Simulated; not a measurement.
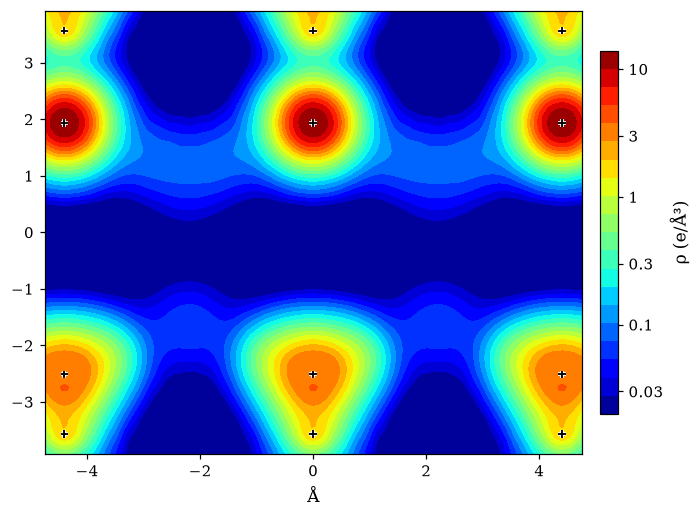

The valence pseudo-density on a plane through atoms (crosses mark nuclei in the plane).

Theory: DFT PBEsol, scalar-relativistic, plane waves, PAW.

Candidates:
A. ZnSb, a = 6.15 Å, b = 7.67 Å, c = 8.06 Å, α = 90.00°, β = 90.00°, γ = 90.00°. Space group Pbca.
B. LaS, a = 5.81 Å, b = 5.81 Å, c = 5.81 Å, α = 90.00°, β = 90.00°, γ = 90.00°. Space group Fm-3m; computed without spin polarisation.
C. H$_{4}$NF, a = 4.40 Å, b = 4.40 Å, c = 7.14 Å, α = 90.00°, β = 90.00°, γ = 120.00°. Space group P6₃mc.

### Which system is this?

Candidate C: H$_{4}$NF on the (100) plane of the conventional cell, which holds H, N and F. N–H (1.06 Å): the density is about 2.8 e/Å³ at the midpoint. F–H (1.63 Å): the density is about 0.7 e/Å³ at the midpoint.

Run times: 3 timed runs behind this (PBEsol cell relaxation; inputs of 2 to 16 atoms) needed 12 s to 2.8 min of wall time each, on 1 to 8 threads of Arm Neoverse V1 or Intel Xeon Platinum 8375C (Ice Lake). The hosts were shared, and the program was a development build.
